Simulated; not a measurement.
# AlNi₂: a changed input and its effect

System: AlNi₂ (P-3m1, 6 atoms in the cell).
Method of the first run: DFT PBEsol, scalar-relativistic, plane waves, PAW, no spin polarisation.

The structure derives from a Materials Project entry. Text and figures count atoms from 1; the logs count them from 0 in places.

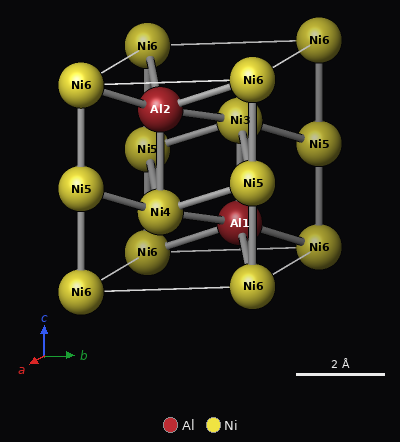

The input geometry (ball-and-stick view of the cell of the calculation, seen slightly off an axis; atoms are numbered from 1 in the order of the input). An atom can appear more than once, as a periodic image. Near neighbours in the periodic cell (some may lie outside the picture): Al has 8 Ni at 2.37 to 2.48 Å; Ni has 5 Al at 2.37 to 2.48 Å and 3 Ni at 2.47 Å; Ni has 8 Ni at 2.45 to 2.47 Å; Ni has 6 Al at 2.48 Å and 2 Ni at 2.45 Å.

Input file, the first run:
```yaml
crystal:
  lattice:
    - [3.9740030242, 0.0, 0.0]
    - [-1.9870015121, 3.4415875737, 0.0]
    - [0.0, 0.0, 4.90425882]
  atoms:
    - { symbol: Al, position: [0.33333333, 0.66666667, 0.18987406] }
    - { symbol: Al, position: [0.66666667, 0.33333333, 0.81012594] }
    - { symbol: Ni, position: [0.33333333, 0.66666667, 0.68511004] }
    - { symbol: Ni, position: [0.66666667, 0.33333333, 0.31488996] }
    - { symbol: Ni, position: [0.0, 0.0, 0.5] }
    - { symbol: Ni, position: [0.0, 0.0, 0.0] }
basis:
  ecutwfc: 420
kpoints:
  mp_grid: { grid: [12, 12, 8] }
hamiltonian:
  xc: pbesol
scf:
  occupations: { method: gaussian, width: 0.1 }
output:
  forces: true
  stress: true
  eigenvalues: true
  populations: true
```

Command:
```bash
dft run input.yaml --threads 1 --pin off --max-ram 2560MiB --backend cpu --events-out ev --progress --plain --runs-dir out
```

Hardware: 1 thread of Arm Neoverse V2, 24 GiB of memory available, shared host.

Output, shortened to warnings, some set-up lines, iterations and results (the first run):
```
Basis set: ecut = 420 eV, 1337 PW (Γ), exchange–correlation on 54×54×72 points (8 copies of the dense FFT grid, shifted against one another)
Symmetry: 12 space group operations
k-points: 131 of 1152
Initial density: superposition of atomic densities (neutral atoms: chi_scale 0, normalization atom), corrected by the library's trained network
[...]
SCF iter   1: F=—  HF=-24272.071544 eV  |F-HF|=—  |Δ(HF+E_count)|=         —  Δρ=2.47e-2  dr2=2.57e-1  ethr=1.77e-3  ⟨swp⟩=6.0  Hψ=23253  notcnv=0  defer=45
SCF iter   2: F=—  HF=-24272.039465 eV  |F-HF|=—  |Δ(HF+E_count)|=   3.21e-2  Δρ=6.43e-3  dr2=2.30e-2  ethr=3.29e-4  ⟨swp⟩=2.6  Hψ=10849  notcnv=0  defer=298
SCF iter   3: F=—  HF=-24272.036977 eV  |F-HF|=—  |Δ(HF+E_count)|=   2.49e-3  Δρ=1.83e-3  dr2=2.47e-3  ethr=2.95e-5  ⟨swp⟩=1.1  Hψ=5872  notcnv=0  defer=298
SCF iter   4: F=—  HF=-24272.036615 eV  |F-HF|=—  |Δ(HF+E_count)|=   3.61e-4  Δρ=3.69e-4  dr2=6.11e-5  ethr=3.17e-6  ⟨swp⟩=2.2  Hψ=8873  notcnv=0  defer=298
SCF iter   5: F=—  HF=-24272.036602 eV  |F-HF|=—  |Δ(HF+E_count)|=   1.39e-5  Δρ=1.39e-4  dr2=7.65e-6  ethr=7.84e-8  ⟨swp⟩=2.1  Hψ=9396  notcnv=0  defer=298
SCF iter   6: F=—  HF=-24272.036600 eV  |F-HF|=—  |Δ(HF+E_count)|=   1.76e-6  Δρ=6.34e-5  dr2=2.91e-6  ethr=9.81e-9  ⟨swp⟩=2.0  Hψ=8816  notcnv=0  defer=298
SCF iter   7: F=—  HF=-24272.036600 eV  |F-HF|=—  |Δ(HF+E_count)|=   1.95e-7  Δρ=1.98e-5  dr2=2.71e-7  ethr=3.73e-9  ⟨swp⟩=1.0  Hψ=5858  notcnv=0  defer=298
SCF iter   8: F=-24272.036600 eV  HF=-24272.036600 eV  |F-HF|=7.48e-9  |Δ(HF+E_count)|=   3.56e-8  Δρ=3.04e-6  dr2=7.25e-9  ethr=1.28e-10  ⟨swp⟩=8.5  Hψ=26295  notcnv=0
SCF 1 converged in 8 iterations: F = -24272.036600 eV  dr2 = 7.25e-9
SCF converged after 8 iterations
Free energy (F): -24272.036600 eV
Harris-Foulkes:  -24272.036600 eV  (|F-HF|=7.48e-9)
Internal energy: -24272.022593 eV  (E = F + TS)
E sigma→0 (E₀):  -24272.029596 eV
Entropy (-TS):   -0.014007 eV (-2.334 meV/atom)
Fermi energy:    15.628595 eV
--- Per-component energies (eV) ---
  E_band       = -1246.423541
  E_kinetic    = 1193.817864
  E_local      = -16576.542484  (includes V_loc(G=0)·N_el)
  E_nonlocal   = 2573.725550
  E_hartree    = 7091.431947
  E_xc         = -421.759777
  E_vxc        = -502.201182  (∫ρ·V_xc dr)
  E_paw        = -7298.424645  (= ΣΔE_a)
  E_vpaw       = -2118.079622  (= ΣTr[D̂ρ^β])
  E_aug_tail   = 0.002047  (compensation charges beyond the density's cutoff)
  E_ewald      = -10835.100529
  E_core_change = 0.827433  (= ΣΔE_core)
  E_smearing   = -0.014007  (= −TS)
  E_closure    = 0.000000  (closes the sum)
  Σ components = -24272.036600   (vs F -24272.036600, Δ=0.00e0)
--- Forces (eV/Å), atoms counted from 1 ---
  atom   1  Al     0.00000000    -0.00000000     0.05876632
  atom   2  Al     0.00000000     0.00000000    -0.05876632
  atom   3  Ni    -0.00000000     0.00000000     0.01863886
  atom   4  Ni     0.00000000    -0.00000000    -0.01863886
  atom   5  Ni    -0.00000000    -0.00000000     0.00000000
  atom   6  Ni    -0.00000000    -0.00000000     0.00000000
  max |Σ_I F_I| component: 1.62e-17 eV/Å
--- Stress (GPa, compression-positive) ---
        0.108314       0.000000      -0.000000
        0.000000       0.108314       0.000000
       -0.000000       0.000000       0.105180
  P = ⅓ Tr σ = 0.1073 GPa (1.073 kbar)
--- Löwdin populations: 6 sites ---
  site symbol       q [e]
     0     Al      3.5111
     1     Al      3.5111
     2     Ni     17.5840
     3     Ni     17.5840
     4     Ni     17.5706
     5     Ni     17.5365
  spilling = 0.009008 (of n_electrons = 78.000000)
```

The input of the second run differs as follows (lines with − go, lines with + come):
```diff
-    - { symbol: Ni, position: [0.33333333, 0.66666667, 0.68511004] }
-    - { symbol: Ni, position: [0.66666667, 0.33333333, 0.31488996] }
-    - { symbol: Ni, position: [0.0, 0.0, 0.5] }
-    - { symbol: Ni, position: [0.0, 0.0, 0.0] }
+    - { symbol: Ni, position: [0.33333333, 0.66666667, 0.68511004], spin: 2.0 }
+    - { symbol: Ni, position: [0.66666667, 0.33333333, 0.31488996], spin: 2.0 }
+    - { symbol: Ni, position: [0.0, 0.0, 0.5], spin: 2.0 }
+    - { symbol: Ni, position: [0.0, 0.0, 0.0], spin: 2.0 }
-  mp_grid: { grid: [12, 12, 8] }
+  mp_grid: { grid: [6, 6, 4] }
+magnetization:
+  spin_polarized: true
```

Predict how the results change.

With the same functional and potentials, the second run lies 2.1 meV per atom higher (other lines of the input change too). With spin allowed, the absolute moment of the cell comes to 0.00 μB. The SCF takes 16 iterations against 8. The irreducible k-points go from 131 to 24. The two runs start from different initial densities, which also moves the count.

Output, shortened to warnings, some set-up lines, iterations and results (the second run):
```
WARN: the starting moments were not kept: the SCF closed with an absolute magnetisation of 3.6e-6 μB, where they sum to 8 μB in size (4 sites). That is at most 0.1 of that sum. Measured as dr2_m measures the in/out step, that magnetisation stands 6.1e-12 eV from none, at or under the dr2_threshold of 1.0e-7 eV: it is no larger than a step whose dr2_m would equal this threshold. The system may …
Basis set: ecut = 420 eV, 1337 PW (Γ), exchange–correlation on 54×54×72 points (8 copies of the dense FFT grid, shifted against one another)
Symmetry: 12 space group operations
k-points: 24 of 144
Initial density: superposition of atomic densities (chi_scale 0.1, normalization cell)
[...]
SCF iter   1: F=—  HF=-24268.890168 eV  |F-HF|=—  |Δ(HF+E_count)|=         —  Δρ=2.01e-1 (↑2.01e-1 ↓1.23e-1)  dr2=3.33e0  dr2_m=1.59e1  M=2.005 μB ∫|m|=2.308 μB  β_m=0.30  …
SCF iter   2: F=—  HF=-24267.778213 eV  |F-HF|=—  |Δ(HF+E_count)|=    1.11e0  Δρ=1.59e-1 (↑1.29e-1 ↓1.59e-1)  dr2=7.85e-1  dr2_m=1.26e1  M=1.065 μB ∫|m|=1.330 μB  β_m=0.65  …
SCF iter   3: F=—  HF=-24271.192286 eV  |F-HF|=—  |Δ(HF+E_count)|=    3.41e0  Δρ=7.18e-2 (↑6.57e-2 ↓7.18e-2)  dr2=4.03e-1  dr2_m=2.86e0  M=0.472 μB ∫|m|=0.639 μB  β_m=0.82  …
SCF iter   4: F=—  HF=-24272.420019 eV  |F-HF|=—  |Δ(HF+E_count)|=    1.23e0  Δρ=3.17e-2 (↑3.17e-2 ↓2.94e-2)  dr2=1.84e0  dr2_m=5.93e-3  M=-0.004 μB ∫|m|=0.037 μB  β_m=0.76  …
SCF iter   5: F=—  HF=-24272.119650 eV  |F-HF|=—  |Δ(HF+E_count)|=   3.00e-1  Δρ=2.03e-2 (↑1.78e-2 ↓2.03e-2)  dr2=5.36e-1  dr2_m=5.72e-2  M=0.044 μB ∫|m|=0.084 μB  β_m=0.57  …
[... 7 lines ...]
SCF iter  13: F=—  HF=-24272.024262 eV  |F-HF|=—  |Δ(HF+E_count)|=   5.44e-8  Δρ=1.65e-5 (↑1.65e-5 ↓1.62e-5)  dr2=5.22e-7  dr2_m=6.23e-10  M=0.000 μB ∫|m|=0.000 μB  β_m=0.92  …
SCF iter  14: F=—  HF=-24272.024262 eV  |F-HF|=—  |Δ(HF+E_count)|=   6.06e-9  Δρ=4.33e-6 (↑3.70e-6 ↓4.33e-6)  dr2=3.08e-8  dr2_m=4.53e-10  M=0.000 μB ∫|m|=0.000 μB  β_m=0.96  …
SCF iter  15: F=—  HF=-24272.024262 eV  |F-HF|=—  |Δ(HF+E_count)|=   9.52e-9  Δρ=6.01e-6 (↑6.01e-6 ↓5.95e-6)  dr2=5.74e-8  dr2_m=2.43e-11  M=0.000 μB ∫|m|=0.000 μB  β_m=0.96  …
SCF iter  16: F=-24272.024262 eV  HF=-24272.024262 eV  |F-HF|=4.61e-9  |Δ(HF+E_count)|=   1.12e-8  Δρ=1.44e-6 (↑1.44e-6 ↓1.38e-6)  dr2=4.44e-9  dr2_m=5.19e-12  M=0.000 μB …
SCF 1 converged in 16 iterations: F = -24272.024262 eV  dr2 = 4.44e-9
WARN: the starting moments were not kept: the SCF closed with an absolute magnetisation of 3.6e-6 μB, where they sum to 8 μB in size (4 sites). That is at most 0.1 of that sum. Measured as dr2_m measures the in/out step, that magnetisation stands 6.1e-12 eV from none, at or under the dr2_threshold …
SCF converged after 16 iterations
Magnetization: 0.0000 μB (39.0000 up, 39.0000 down)
Absolute magnetization: 0.0000 μB (∫|ρ↑−ρ↓|, with the PAW one-centre terms)
Spin contamination: 0.0000 ħ² per cell (⟨S²⟩ above its minimum at these occupations)
Per-site moments (μB) at R_I (Å): [(-5.463412735579679e-8, 0.9796451741981934), (-5.463412750854952e-8, 0.9796451741981934), (5.76499987586077e-7, 0.9796451741981934), (5.764999875136422e-7, 0.9796451741981934), (5.765902275042119e-7, 1.011503381625), (6.975420287941133e-7, 1.011503381625)]
Free energy (F): -24272.024262 eV
Harris-Foulkes:  -24272.024262 eV  (|F-HF|=4.61e-9)
Internal energy: -24272.008040 eV  (E = F + TS)
E sigma→0 (E₀):  -24272.016151 eV
Entropy (-TS):   -0.016221 eV (-2.704 meV/atom)
Fermi energy:    15.608603 eV
--- Per-component energies (eV) ---
  E_band       = -1246.411585
  E_kinetic    = 1193.808611
  E_local      = -16576.500066  (includes V_loc(G=0)·N_el)
  E_nonlocal   = 2573.722182
[...]
```

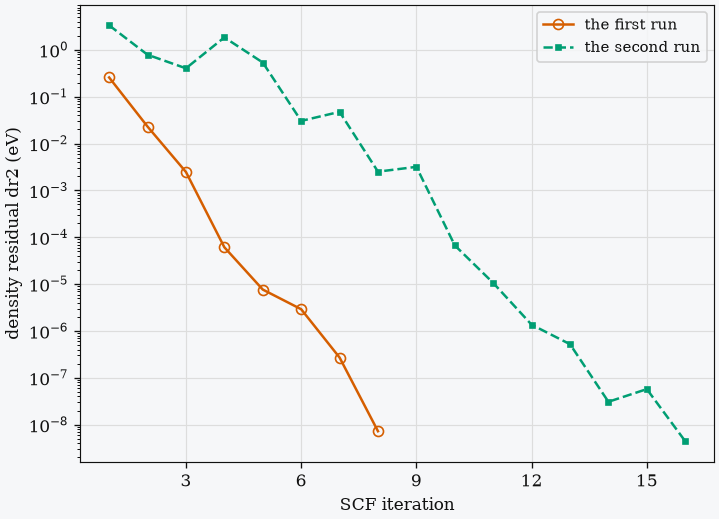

Convergence of the two runs: density residual dr2 against the SCF iteration. The first run takes 8 iterations in all, and the second run takes 16.

The two runs side by side:

| quantity | the first run | the second run |
| --- | --- | --- |
| outcome | converged | converged |
| free energy per atom (eV) | −4045.3394 | −4045.3374 |
| energy per atom, smearing taken to zero (eV) | −4045.3383 | −4045.3360 |
| gap on the mesh (eV) | 0.00 | 0.00 |
| pressure (GPa) | 0.11 | 0.16 |
| largest force (eV/Å) | 0.059 | 0.057 |
| SCF iterations | 8 | 16 |
| irreducible k-points | 131 | 24 |
| plane waves at Γ | 1337 | 1337 |
| net moment of the cell (μB) | – | 0.00 |
| absolute moment of the cell (μB) | – | 0.00 |
| wall time (shared host) | 22 s | 17 s |

For the first run: The run has no spin polarisation, so a magnetic state may lie lower. For the second run: Warnings: starting moments were lost or changed.
